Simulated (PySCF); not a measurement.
Sn: converge calculation

System: Sn (2 atoms in the cell).
Method: Kohn-Sham DFT of a periodic cell in Gaussian orbitals, BLYP, DZVP-MOLOPT-SR/GTH-PBE, no spin polarisation (PySCF 2.14.0).

The structure derives from an entry of the Crystallography Open Database. It belongs to a series of runs on one base structure; here: k mesh = 2x2x2.

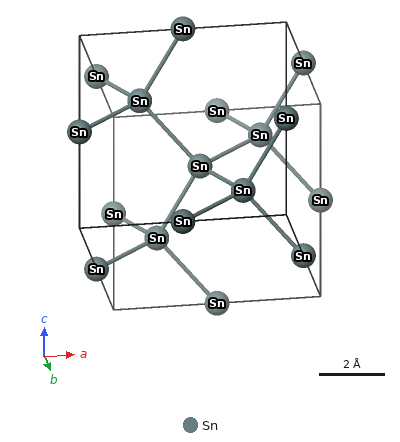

*The input geometry (ball-and-stick view of the cell 4 times as large as that of the calculation, set on its symmetry axes, seen at an oblique angle).*

Near neighbours in the crystal (not all of them lie inside the picture): Sn has 4 Sn at 2.80 Å.

## Input file
```python
import json
import numpy as np
from pyscf.pbc import gto, scf, dft, df

cell = gto.Cell()
cell.basis = 'DZVP-MOLOPT-SR-GTH-q4'
cell.pseudo = 'GTH-PBE-q4'
cell.fromfile('Sn.cif')
cell.ke_cutoff = 50  # hartree
cell.exp_to_discard = 0.02
cell.precision = 1e-08
cell.space_group_symmetry = True
cell.symmorphic = False
cell.max_memory = 2940  # MB
cell.verbose = 4
cell.build()

res = {}
kpts = cell.make_kpts([2, 2, 2], space_group_symmetry=True, time_reversal_symmetry=True)
cell.space_group_symmetry = False  # the mesh holds the operations; no search on the supercells of the integral code
mf = dft.KRKS(cell, kpts, xc='blyp')
mf = mf.multigrid_numint()
mf = mf.smearing(sigma=0.00183747, method='fermi')  # hartree
mf.conv_tol = 1e-07
mf.max_cycle = 60

mf.kernel()
res.update(converged=bool(mf.converged), e_tot=mf.e_tot, nelec=cell.nelectron, nao=cell.nao, mesh=list(map(int, cell.mesh)), a=cell.lattice_vectors().tolist(), coords=cell.atom_coords().tolist(),
           mo_energy=[np.real(x).tolist() for x in mf.mo_energy], mo_occ=[np.real(x).tolist() for x in mf.mo_occ])
res.update(e_free=mf.e_free, e_zero=mf.e_zero)
res.update(kpts=kpts.kpts_scaled_ibz.tolist(), weights=kpts.weights_ibz.tolist())
res['parts'] = {k: float(np.real(v)) for k, v in mf.scf_summary.items() if np.isscalar(v)}
json.dump(res, open('results.json', 'w'))
if not mf.converged:
    raise SystemExit('SCF not converged')

print('levels (eV)')
for i, kp in enumerate(res['kpts'][:40]):
    print('k %7.4f %7.4f %7.4f  ' % tuple(kp), ' '.join('%.3f' % (x * 27.211386) for x in res['mo_energy'][i][:9]))

mf = mf.to_khf()  # unfold to the whole mesh
kpts = mf.kpts
# Mulliken populations
dm, s = np.asarray(mf.make_rdm1()), np.asarray(mf.get_ovlp())
sites = cell.aoslice_by_atom()[:, 2:]
tot = np.einsum('kij,kji->i', dm, s).real / len(kpts)
res['mulliken'] = [cell.atom_charge(i) - tot[a0:a1].sum() for i, (a0, a1) in enumerate(sites)]
print('Mulliken charges', np.round(res['mulliken'], 5))
res['meta_lowdin'] = mf.mulliken_meta()[1].tolist()
res['done'] = True
json.dump(res, open('results.json', 'w'))
```

## File Sn.cif
```
data_Sn
_cell_length_a 4.57263724
_cell_length_b 4.57263724
_cell_length_c 4.57263724
_cell_angle_alpha 60.00000000
_cell_angle_beta 60.00000000
_cell_angle_gamma 60.00000000
_space_group_name_H-M_alt 'P1'
_space_group_name_Hall 'P 1'
_space_group_IT_number 1
loop_
_space_group_symop_operation_xyz
'x,y,z'
loop_
_atom_site_label
_atom_site_type_symbol
_atom_site_symmetry_multiplicity
_atom_site_Wyckoff_symbol
_atom_site_fract_x
_atom_site_fract_y
_atom_site_fract_z
_atom_site_occupancy
Sn1 Sn 1 a 0.7500000000 0.7500000000 0.7500000000 1
Sn2 Sn 1 a 0.5000000000 0.5000000000 0.5000000000 1
```

Machine: 2 threads of Arm Neoverse V1, 24 GiB of memory available, shared host.

Command:
```bash
OMP_NUM_THREADS=2 python -u run.py > log
```

## Output
```
Discarded 0 diffused primitive functions, 0 contracted functions
time reversal: False
k-points in IBZ                         weights
  0:  0.000000,  0.000000,  0.000000    1/8
  1:  0.500000,  0.500000,  0.000000    3/8
  2:  0.500000,  0.500000,  0.500000    4/8

******** <class 'pyscf.pbc.scf.smearing.SmearingKsymAdaptedKRKS'> ********
method = SmearingKsymAdaptedKRKS
initial guess = minao
damping factor = 0
level_shift factor = 0
DIIS = <class 'pyscf.scf.diis.CDIIS'>
diis_start_cycle = 1
diis_space = 8
diis_damp = 0
SCF conv_tol = 1e-07
SCF conv_tol_grad = None
SCF max_cycles = 60
direct_scf = True
direct_scf_tol = 1e-13

******** PBC SCF flags ********
N kpts (BZ) = 8
N kpts (IBZ) = 3
Exchange divergence treatment (exxdiv) = ewald
    madelung (= occupied orbital energy shift) = 0.18759258410519467
    Total energy shift due to Ewald probe charge = -1/2 * Nelec*madelung = -0.750370336421
DF object = <pyscf.pbc.df.fft.FFTDF object>
XC functionals = blyp
small_rho_cutoff = 0
Uniform grid, mesh = [32 32 32]
Set gradient conv threshold to 0.000316228
nelec by numeric integration = 7.998637010948263
init E= -6.80811375326332
    sigma = 0.00183747  Optimized mu = 0.186497705033  entropy = 1.00398056904
nelec by numeric integration = 7.999999999898964
    Total E(T) = -6.81890834098503  Free energy = -6.82075312516122  E0 = -6.81983073307313
cycle= 1 E= -6.81890834098503  delta_E= -0.0108  |g|= 0.0227  |ddm|= 5.73
    sigma = 0.00183747  Optimized mu = 0.186382945042  entropy = 1.00996323884
nelec by numeric integration = 7.999999999879004
    Total E(T) = -6.81928573601524  Free energy = -6.82114151316771  E0 = -6.82021362459147
cycle= 2 E= -6.81928573601524  delta_E= -0.000377  |g|= 0.0054  |ddm|= 0.905
    sigma = 0.00183747  Optimized mu = 0.188230790664  entropy = 1.01058032239
nelec by numeric integration = 7.999999999877286
    Total E(T) = -6.81929292387503  Free energy = -6.82114983490002  E0 = -6.82022137938752
cycle= 3 E= -6.81929292387503  delta_E= -7.19e-06  |g|= 0.00136  |ddm|= 0.0318
    sigma = 0.00183747  Optimized mu = 0.187853230836  entropy = 1.00628127159
nelec by numeric integration = 7.999999999877081
    Total E(T) = -6.8193016816545  Free energy = -6.82115069330262  E0 = -6.82022618747856
cycle= 4 E= -6.8193016816545  delta_E= -8.76e-06  |g|= 1.53e-05  |ddm|= 0.0244
    sigma = 0.00183747  Optimized mu = 0.187857066647  entropy = 1.00628862402
nelec by numeric integration = 7.999999999877076
    Total E(T) = -6.8193016682101  Free energy = -6.82115069336808  E0 = -6.82022618078909
cycle= 5 E= -6.8193016682101  delta_E= 1.34e-08  |g|= 5.34e-08  |ddm|= 7.89e-05
    sigma = 0.00183747  Optimized mu = 0.187857077864  entropy = 1.00628944139
```

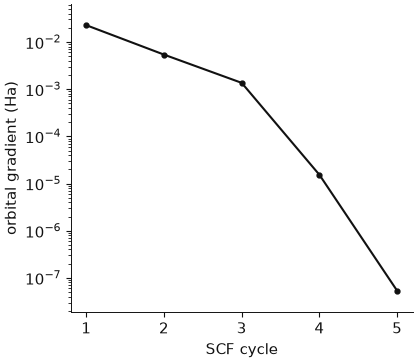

*Convergence of the self-consistent field: orbital gradient against the SCF cycle.*

The residual falls at every step.

```
nelec by numeric integration = 7.999999999877072
    Total E(T) = -6.81930166670822  Free energy = -6.82115069336809  E0 = -6.82022618003816
Extra cycle  E= -6.81930166670822  delta_E= 1.5e-09  |g|= 3.07e-08  |ddm|= 4.54e-06
converged SCF energy = -6.81930166670822
levels (eV)
k  0.0000  0.0000  0.0000   -5.501 4.630 5.132 5.132 5.132 7.297 7.297 7.297 13.345
k  0.5000  0.5000  0.0000   -2.436 -2.436 2.598 2.598 5.966 5.966 13.204 13.204 15.708
k  0.5000  0.5000  0.5000   -3.905 -1.223 3.940 3.940 5.181 8.382 8.382 12.867 15.153
Mulliken charges [-0.  0.]
 ** Mulliken pop on meta-lowdin orthogonal AOs **
 ** Mulliken pop  **
pop of  0 Sn 5s           1.45129
pop of  0 Sn 6s           0.00128
pop of  0 Sn 5px          0.84521
pop of  0 Sn 5py          0.84521
pop of  0 Sn 5pz          0.84521
pop of  0 Sn 6px          0.00085
pop of  0 Sn 6py          0.00085
pop of  0 Sn 6pz          0.00085
pop of  0 Sn 5dxy         0.00201
pop of  0 Sn 5dyz         0.00123
pop of  0 Sn 5dz^2        0.00279
pop of  0 Sn 5dxz         0.00123
pop of  0 Sn 5dx2-y2      0.00201
pop of  1 Sn 5s           1.45129
pop of  1 Sn 6s           0.00128
pop of  1 Sn 5px          0.84521
pop of  1 Sn 5py          0.84521
pop of  1 Sn 5pz          0.84521
pop of  1 Sn 6px          0.00085
pop of  1 Sn 6py          0.00085
pop of  1 Sn 6pz          0.00085
pop of  1 Sn 5dxy         0.00201
pop of  1 Sn 5dyz         0.00123
pop of  1 Sn 5dz^2        0.00279
pop of  1 Sn 5dxz         0.00123
pop of  1 Sn 5dx2-y2      0.00201
 ** Mulliken atomic charges  **
charge of    0Sn =     -0.00000
charge of    1Sn =      0.00000
```

## Results in brief

- outcome: converged
- space group (tolerance 0.01 Å): Fd-3m (227)
- electrons treated: 8
- free energy: −185.6130 eV
- total energy: −185.5627 eV
- Fermi energy of the self-consistent step: 5.112 eV
- gap on the k-point mesh: none (metallic)
- wall time: 93 s (CPU time 3.1 min)
- peak memory: 0.25 GiB

Points of doubt noted for this run: coarse mesh. The k-point mesh may be coarse for a cell of this size, so the results may not be converged.
